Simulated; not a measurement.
## Run report: ZrO2, molecular dynamics (part 1 of 2)

System: ZrO2 (P4₂/nmc, 18 atoms in the cell).
Method: DFT PBEsol, scalar-relativistic, plane waves, PAW, no spin polarisation.

The structure derives from an entry of the Crystallography Open Database. Some settings of this run were made unusual or wrong on purpose. Figures and captions count atoms from 1; the log counts them from 0 in places.

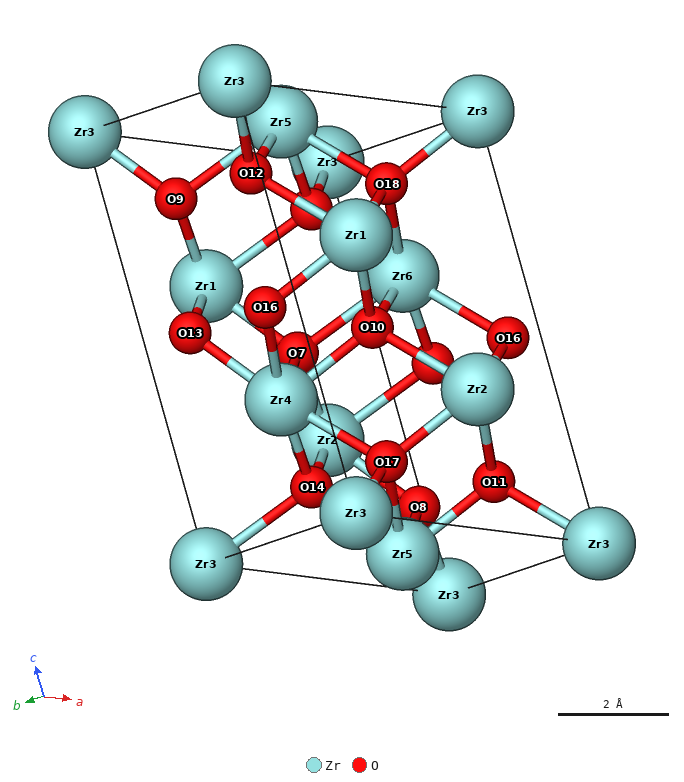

Figure 1. The structure as given in the input (ball-and-stick view of the cell of the calculation, seen at an oblique angle; atoms are numbered from 1 in the order of the input).

The input
```yaml
crystal:
  lattice:
    - [-3.6666296707, 3.6666296707, 0.0]
    - [0.0, 0.0, -5.2785355817]
    - [-3.6666296707, -7.3332593414, 0.0]
  atoms:
    - { symbol: Zr, position: [0.3333333333, 0.0, 0.6666666667] }
    - { symbol: Zr, position: [0.6666666667, 0.0, 0.3333333333] }
    - { symbol: Zr, position: [0.0, 0.0, 0.0] }
    - { symbol: Zr, position: [0.1666666667, 0.5, 0.3333333333] }
    - { symbol: Zr, position: [0.5, 0.5, 0.0] }
    - { symbol: Zr, position: [0.8333333333, 0.5, 0.6666666667] }
    - { symbol: O, position: [0.5, 0.797, 0.5] }
    - { symbol: O, position: [0.8333333333, 0.797, 0.1666666667] }
    - { symbol: O, position: [0.1666666667, 0.797, 0.8333333333] }
    - { symbol: O, position: [0.5, 0.297, 0.5] }
    - { symbol: O, position: [0.8333333333, 0.297, 0.1666666667] }
    - { symbol: O, position: [0.1666666667, 0.297, 0.8333333333] }
    - { symbol: O, position: [0.0, 0.703, 0.5] }
    - { symbol: O, position: [0.3333333333, 0.703, 0.1666666667] }
    - { symbol: O, position: [0.6666666667, 0.703, 0.8333333333] }
    - { symbol: O, position: [0.0, 0.203, 0.5] }
    - { symbol: O, position: [0.3333333333, 0.203, 0.1666666667] }
    - { symbol: O, position: [0.6666666667, 0.203, 0.8333333333] }
basis:
  ecutwfc: 420
kpoints:
  mp_grid: { grid: [2, 2, 2], shift: [0.5, 0.5, 0.5] }
hamiltonian:
  xc: pbesol
scf:
  occupations: { method: fermi_dirac, width: 0.1551 }
  lower_state_search: "off"
  convergence: { dr2_threshold: 1.0e-07 }
output:
  forces: true
  stress: true
md:
  timestep: 8.0
  n_steps: 30
  ensemble: nve
  temperature: 1800.0
  initial_velocities: maxwell_boltzmann
  seed: 54247
```

Run on 4 threads of Intel Xeon (Granite Rapids), 128 GiB of memory available, shared host.

Launched with:
```bash
dft run input.yaml --threads 4 --pin off --max-ram 5120MiB --backend cpu --events-out ev --progress --plain --runs-dir out
```

The program's output
```
Warning: md: disabling space-group detection — thermal motion breaks the input geometry's symmetry, so no spatial operation reduces the k-mesh or symmetrises the density; time reversal is kept, so that k and −k are solved as one point where they differ and the mesh holds both, and exact exchange and, on two spinor components, a DFT+U term hold to it where the run has them: on two components no moment then forms, and a state that bears one, which a typed moment (crystal.atoms[].spin; refused beside efield: under a hybrid functional) reaches, can lie lower, under hf by electronvolts; crystal.symmetry.detect: false (a key that needs symmetry detection or time reversal refuses this as the deck is read) with time_reversal: false beside it drops time reversal too
Warning: output.stress: scf.convergence.dr2_threshold = 1e-7 eV (the SCF's general default) is looser than the 1.8e-9 eV advised for a printed stress (1e-10 eV for each atom of the cell: 18). What an SCF threshold leaves in a stress goes as its square root, and in the free energy as the threshold itself, and one threshold admits the most on a small cell: of the crystals measured, under no hybrid functional and no lock of the moments, on runs that ended without the residual-converged pass, on stresses that held no estimate of that error, the worst erred by over 100 MPa in a component at 1e-7 eV an atom and by under 5 at 1e-10. Set scf.convergence.dr2_threshold to 1.8e-9 eV or tighter. The threshold is an SCF's pass mark: one that does not reach it within its budget of iterations ends unconverged, or closes short of it on a stop that the run arms, and scf.convergence.dr2_threshold's page says what that costs each kind of run
band count auto-derived: 94 (N_el = 144.0; filled up to band 72; 90 by the electrons, moments and atoms)
Engine: dft, x86_64-unknown-linux-gnu
Pseudopotentials: kind: paw
Pseudopotential: Zr, paw, valence charge 12, recommended cutoff 420 eV (normal), Zr.paw
Pseudopotential: O, paw, valence charge 6, recommended cutoff 420 eV (normal), O.paw
Functional definition: PBEsol
  exchange = pbesol_x
  correlation = pbesol_c
Crystal: 18 atoms, lattice volume = 212.897 Å³
Basis set: ecut = 420 eV, 4201 PW (Γ), exchange–correlation on 72×72×120 points (8 copies of the dense FFT grid, shifted against one another)
Bands: 94, of which v1, the nominal top of the filled ones, is band 72 counted from 1 (71 counted from 0)
Symmetry: 1 space group operations
k-points: 4 of 8 (time reversal used)
Non-local potential: Zr, projectors of the file, l = 0: 3, l = 1: 2, l = 2: 2, l = 3: 2
Non-local potential: O, projectors of the file, l = 0: 2, l = 1: 2, l = 2: 1
PAW form: soft (Blöchl's): semilocal exchange-correlation on the pseudo side does not see the compensation charge
PAW frozen core: Zr, regenerated for the run's functional, and the local potential with it (the file was generated under x = pbe(κ = 0.804, μ = 0.2195149727645171), c = pbe(β = 0.06672455060314922))
PAW frozen core: O, regenerated for the run's functional, and the local potential with it (the file was generated under x = pbe(κ = 0.804, μ = 0.2195149727645171), c = pbe(β = 0.06672455060314922))
PAW one-centre angular grid: Zr, 590 points (default); XC on 64 Gauss nodes
PAW one-centre angular grid: O, 110 points (default); XC on 64 Gauss nodes
Initial density: superposition of atomic densities (neutral atoms: chi_scale 0, normalization atom), corrected by the library's trained network
Initial wavefunctions: pseudopotential atomic-orbital guess
Functional: x = pbesol(κ = 0.804, μ = 0.12345679012345678), c = pbesol(β = 0.046)
SCF iter   1: F=—  HF=-31533.780087 eV  |F-HF|=—  |Δ(HF+E_count)|=         —  Δρ=1.88e-2  dr2=6.32e-1  ethr=1.77e-3  ⟨swp⟩=5.0  Hψ=1443  notcnv=0
preconditioner: auto → Resta (q_TF=auto, 2.556 Å⁻¹)  ε∞=4.1  [insulator: Δε(μ)=4.229 eV  Ē_g=16.578 eV  σ=0.155 eV  W_gap=1.00  n_scr=56 (ndim 8)  ℏωp=29.2 eV  f_vac=0.025  D(μ)=0.00/eV (n_scr^D=0)  ε∞_Penn≈4.1]
SCF iter   2: F=—  HF=-31533.641399 eV  |F-HF|=—  |Δ(HF+E_count)|=   1.39e-1  Δρ=5.68e-3  dr2=4.79e-2  ethr=4.39e-4  ⟨swp⟩=2.0  Hψ=666  notcnv=0  defer=8
SCF iter   3: F=—  HF=-31533.631338 eV  |F-HF|=—  |Δ(HF+E_count)|=   1.01e-2  Δρ=1.85e-3  dr2=5.18e-3  ethr=3.33e-5  ⟨swp⟩=2.0  Hψ=512  notcnv=0  defer=8
SCF iter   4: F=—  HF=-31533.630906 eV  |F-HF|=—  |Δ(HF+E_count)|=   4.32e-4  Δρ=2.74e-4  dr2=2.14e-4  ethr=3.60e-6  ⟨swp⟩=3.0  Hψ=800  notcnv=0  defer=8
SCF iter   5: F=—  HF=-31533.630989 eV  |F-HF|=—  |Δ(HF+E_count)|=   8.30e-5  Δρ=7.70e-5  dr2=1.39e-5  ethr=1.49e-7  ⟨swp⟩=2.0  Hψ=512  notcnv=0  defer=8
SCF iter   6: F=—  HF=-31533.631377 eV  |F-HF|=—  |Δ(HF+E_count)|=   3.88e-4  Δρ=5.97e-5  dr2=6.73e-6  ethr=9.64e-9  ⟨swp⟩=2.0  Hψ=562  notcnv=0  defer=8
SCF iter   7: F=—  HF=-31533.631376 eV  |F-HF|=—  |Δ(HF+E_count)|=   7.61e-7  Δρ=1.85e-5  dr2=6.07e-7  ethr=4.67e-9  ⟨swp⟩=2.0  Hψ=558  notcnv=0  defer=8
SCF iter   8: F=-31533.631376 eV  HF=-31533.631376 eV  |F-HF|=8.66e-9  |Δ(HF+E_count)|=   7.27e-8  Δρ=3.69e-6  dr2=2.14e-8  ethr=6.94e-11  ⟨swp⟩=4.0  Hψ=1112  notcnv=0
SCF 1 converged in 8 iterations: F = -31533.631376 eV  dr2 = 2.14e-8
  greatest PAW one-centre occupation: 0.996 electrons in one spin orbital (limit 2), on the Zr atom at site 5 (counted from 0), in its partial waves of l = 0
md step     0: t =     0.00 fs  T =  1800.0 K  F+E_penalty+E_count = -31533.63137591 eV  E_kin = 3.955356 eV  conserved = -31529.67601994 eV  P_inst = -12.3474 GPa  (8 SCF iters)
Initial density: handed on by an earlier stage of this run
Initial wavefunctions: those handed on with the density
iter 1 solved again at ethr=2.48e-4 eV; its pass at ethr=3.10e-3 eV (dr2=3.57e-1 eV) is discarded
SCF iter   1: F=—  HF=-31532.689377 eV  |F-HF|=—  |Δ(HF+E_count)|=         —  Δρ=1.43e-2  dr2=3.58e-1  ethr=2.48e-4  ⟨swp⟩=1.0  Hψ=2427  notcnv=0
preconditioner: auto → Resta (q_TF=auto, 2.556 Å⁻¹)  ε∞=4.1  [insulator: Δε(μ)=4.256 eV  Ē_g=16.703 eV  σ=0.155 eV  W_gap=1.00  n_scr=56 (ndim 8)  ℏωp=29.2 eV  f_vac=0.020  D(μ)=0.00/eV (n_scr^D=0)  ε∞_Penn≈4.1]
SCF iter   2: F=—  HF=-31532.625699 eV  |F-HF|=—  |Δ(HF+E_count)|=   6.37e-2  Δρ=7.67e-3  dr2=9.61e-2  ethr=2.48e-4  ⟨swp⟩=2.0  Hψ=520  notcnv=0
SCF iter   3: F=—  HF=-31532.612382 eV  |F-HF|=—  |Δ(HF+E_count)|=   1.33e-2  Δρ=4.33e-3  dr2=3.38e-2  ethr=6.67e-5  ⟨swp⟩=2.0  Hψ=526  notcnv=0
SCF iter   4: F=—  HF=-31532.605499 eV  |F-HF|=—  |Δ(HF+E_count)|=   6.88e-3  Δρ=6.20e-4  dr2=6.86e-4  ethr=2.35e-5  ⟨swp⟩=2.0  Hψ=522  notcnv=0
SCF iter   5: F=—  HF=-31532.605602 eV  |F-HF|=—  |Δ(HF+E_count)|=   1.03e-4  Δρ=1.81e-4  dr2=5.26e-5  ethr=4.76e-7  ⟨swp⟩=3.0  Hψ=595  notcnv=0
SCF iter   6: F=—  HF=-31532.605890 eV  |F-HF|=—  |Δ(HF+E_count)|=   2.88e-4  Δρ=1.48e-4  dr2=3.92e-5  ethr=3.65e-8  ⟨swp⟩=2.0  Hψ=568  notcnv=0
SCF iter   7: F=—  HF=-31532.605883 eV  |F-HF|=—  |Δ(HF+E_count)|=   6.86e-6  Δρ=2.28e-5  dr2=8.01e-7  ethr=2.72e-8  ⟨swp⟩=2.0  Hψ=548  notcnv=0
SCF iter   8: F=-31532.605884 eV  HF=-31532.605884 eV  |F-HF|=1.89e-8  |Δ(HF+E_count)|=   6.62e-7  Δρ=4.80e-6  dr2=4.49e-8  ethr=6.94e-11  ⟨swp⟩=4.0  Hψ=1248  notcnv=0
SCF 2 converged in 8 iterations: F = -31532.605884 eV  dr2 = 4.49e-8
  greatest PAW one-centre occupation: 0.996 electrons in one spin orbital (limit 2), on the Zr atom at site 0 (counted from 0), in its partial waves of l = 0
md step     1: t =     8.00 fs  T =  1389.3 K  F+E_penalty+E_count = -31532.60588381 eV  E_kin = 3.052959 eV  conserved = -31529.55292503 eV  P_inst = -9.1575 GPa  (8 SCF iters)
[... from here on the SCF iterations and repeated set-up lines of each step are left out, up to the last step ...]
SCF 3 converged in 9 iterations: F = -31531.340021 eV  dr2 = 1.11e-8
md step     2: t =    16.00 fs  T =   877.5 K  F+E_penalty+E_count = -31531.34002138 eV  E_kin = 1.928239 eV  conserved = -31529.41178237 eV  P_inst = -4.4347 GPa  (9 SCF iters)
SCF 4 converged in 9 iterations: F = -31531.667349 eV  dr2 = 1.41e-8
md step     3: t =    24.00 fs  T =   947.6 K  F+E_penalty+E_count = -31531.66734912 eV  E_kin = 2.082339 eV  conserved = -31529.58501032 eV  P_inst = -2.4421 GPa  (9 SCF iters)
SCF 5 converged in 9 iterations: F = -31531.503406 eV  dr2 = 3.71e-8
md step     4: t =    32.00 fs  T =   879.8 K  F+E_penalty+E_count = -31531.50340577 eV  E_kin = 1.933293 eV  conserved = -31529.57011242 eV  P_inst = -1.7049 GPa  (9 SCF iters)
SCF 6 converged in 9 iterations: F = -31530.864158 eV  dr2 = 3.47e-8
md step     5: t =    40.00 fs  T =   630.5 K  F+E_penalty+E_count = -31530.86415762 eV  E_kin = 1.385386 eV  conserved = -31529.47877206 eV  P_inst = -2.1484 GPa  (9 SCF iters)
SCF 7 converged in 9 iterations: F = -31530.969087 eV  dr2 = 1.29e-8
md step     6: t =    48.00 fs  T =   668.5 K  F+E_penalty+E_count = -31530.96908702 eV  E_kin = 1.468956 eV  conserved = -31529.50013130 eV  P_inst = -3.3636 GPa  (9 SCF iters)
SCF 8 converged in 8 iterations: F = -31531.584359 eV  dr2 = 7.50e-8
md step     7: t =    56.00 fs  T =   926.7 K  F+E_penalty+E_count = -31531.58435915 eV  E_kin = 2.036377 eV  conserved = -31529.54798261 eV  P_inst = -3.5548 GPa  (8 SCF iters)
SCF 9 converged in 8 iterations: F = -31531.922769 eV  dr2 = 4.54e-8
md step     8: t =    64.00 fs  T =  1064.4 K  F+E_penalty+E_count = -31531.92276890 eV  E_kin = 2.338845 eV  conserved = -31529.58392437 eV  P_inst = -2.8752 GPa  (8 SCF iters)
SCF 10 converged in 9 iterations: F = -31531.611576 eV  dr2 = 1.61e-8
md step     9: t =    72.00 fs  T =   954.6 K  F+E_penalty+E_count = -31531.61157611 eV  E_kin = 2.097718 eV  conserved = -31529.51385765 eV  P_inst = -3.0446 GPa  (9 SCF iters)
SCF 11 converged in 9 iterations: F = -31531.479696 eV  dr2 = 3.08e-8
md step    10: t =    80.00 fs  T =   890.4 K  F+E_penalty+E_count = -31531.47969604 eV  E_kin = 1.956505 eV  conserved = -31529.52319083 eV  P_inst = -5.1031 GPa  (9 SCF iters)
SCF 12 converged in 9 iterations: F = -31531.565373 eV  dr2 = 3.04e-8
md step    11: t =    88.00 fs  T =   925.3 K  F+E_penalty+E_count = -31531.56537259 eV  E_kin = 2.033180 eV  conserved = -31529.53219219 eV  P_inst = -7.1312 GPa  (9 SCF iters)
SCF 13 converged in 8 iterations: F = -31531.620665 eV  dr2 = 8.82e-8
md step    12: t =    96.00 fs  T =   945.5 K  F+E_penalty+E_count = -31531.62066456 eV  E_kin = 2.077633 eV  conserved = -31529.54303184 eV  P_inst = -7.3763 GPa  (8 SCF iters)
SCF 14 converged in 9 iterations: F = -31531.414304 eV  dr2 = 1.46e-8
md step    13: t =   104.00 fs  T =   856.1 K  F+E_penalty+E_count = -31531.41430370 eV  E_kin = 1.881208 eV  conserved = -31529.53309530 eV  P_inst = -5.3547 GPa  (9 SCF iters)
SCF 15 converged in 8 iterations: F = -31531.142803 eV  dr2 = 4.50e-8
md step    14: t =   112.00 fs  T =   753.1 K  F+E_penalty+E_count = -31531.14280294 eV  E_kin = 1.654833 eV  conserved = -31529.48796993 eV  P_inst = -2.8194 GPa  (8 SCF iters)
SCF 16 converged in 9 iterations: F = -31531.471038 eV  dr2 = 1.17e-8
md step    15: t =   120.00 fs  T =   884.9 K  F+E_penalty+E_count = -31531.47103761 eV  E_kin = 1.944513 eV  conserved = -31529.52652472 eV  P_inst = -2.7289 GPa  (9 SCF iters)
SCF 17 converged in 9 iterations: F = -31531.865807 eV  dr2 = 2.63e-8
md step    16: t =   128.00 fs  T =  1036.0 K  F+E_penalty+E_count = -31531.86580722 eV  E_kin = 2.276534 eV  conserved = -31529.58927299 eV  P_inst = -4.0293 GPa  (9 SCF iters)
SCF 18 converged in 9 iterations: F = -31531.401375 eV  dr2 = 8.22e-8
md step    17: t =   136.00 fs  T =   854.2 K  F+E_penalty+E_count = -31531.40137515 eV  E_kin = 1.876948 eV  conserved = -31529.52442711 eV  P_inst = -3.4586 GPa  (9 SCF iters)
SCF 19 converged in 9 iterations: F = -31531.210585 eV  dr2 = 1.24e-8
md step    18: t =   144.00 fs  T =   790.3 K  F+E_penalty+E_count = -31531.21058506 eV  E_kin = 1.736695 eV  conserved = -31529.47389055 eV  P_inst = -2.6843 GPa  (9 SCF iters)
SCF 20 converged in 9 iterations: F = -31531.724446 eV  dr2 = 7.17e-8
md step    19: t =   152.00 fs  T =   973.0 K  F+E_penalty+E_count = -31531.72444619 eV  E_kin = 2.138144 eV  conserved = -31529.58630205 eV  P_inst = -3.5526 GPa  (9 SCF iters)
SCF 21 converged in 9 iterations: F = -31531.598439 eV  dr2 = 2.16e-8
md step    20: t =   160.00 fs  T =   947.3 K  F+E_penalty+E_count = -31531.59843930 eV  E_kin = 2.081628 eV  conserved = -31529.51681135 eV  P_inst = -4.5008 GPa  (9 SCF iters)
SCF 22 converged in 9 iterations: F = -31531.523594 eV  dr2 = 4.15e-8
md step    21: t =   168.00 fs  T =   907.7 K  F+E_penalty+E_count = -31531.52359390 eV  E_kin = 1.994592 eV  conserved = -31529.52900154 eV  P_inst = -6.3643 GPa  (9 SCF iters)
SCF 23 converged in 9 iterations: F = -31531.479265 eV  dr2 = 5.02e-8
md step    22: t =   176.00 fs  T =   894.8 K  F+E_penalty+E_count = -31531.47926471 eV  E_kin = 1.966177 eV  conserved = -31529.51308721 eV  P_inst = -7.4641 GPa  (9 SCF iters)
SCF 24 converged in 9 iterations: F = -31531.572334 eV  dr2 = 2.06e-8
md step    23: t =   184.00 fs  T =   939.5 K  F+E_penalty+E_count = -31531.57233375 eV  E_kin = 2.064510 eV  conserved = -31529.50782328 eV  P_inst = -7.3152 GPa  (9 SCF iters)
SCF 25 converged in 8 iterations: F = -31531.842894 eV  dr2 = 4.90e-8
md step    24: t =   192.00 fs  T =  1045.2 K  F+E_penalty+E_count = -31531.84289356 eV  E_kin = 2.296679 eV  conserved = -31529.54621502 eV  P_inst = -7.1625 GPa  (8 SCF iters)
SCF 26 converged in 8 iterations: F = -31531.825701 eV  dr2 = 7.13e-8
md step    25: t =   200.00 fs  T =  1051.8 K  F+E_penalty+E_count = -31531.82570131 eV  E_kin = 2.311264 eV  conserved = -31529.51443731 eV  P_inst = -7.2272 GPa  (8 SCF iters)
SCF 27 converged in 9 iterations: F = -31531.982109 eV  dr2 = 1.84e-8
md step    26: t =   208.00 fs  T =  1131.9 K  F+E_penalty+E_count = -31531.98210877 eV  E_kin = 2.487366 eV  conserved = -31529.49474270 eV  P_inst = -7.2579 GPa  (9 SCF iters)
SCF 28 converged in 8 iterations: F = -31532.382520 eV  dr2 = 8.85e-8
```

Run time: the PBEsol dynamics run behind this (18 atoms in its input) took 38 s of wall time on 4 threads of Intel Xeon 6975P-C (Granite Rapids). The machine was shared, and the program was a development build.
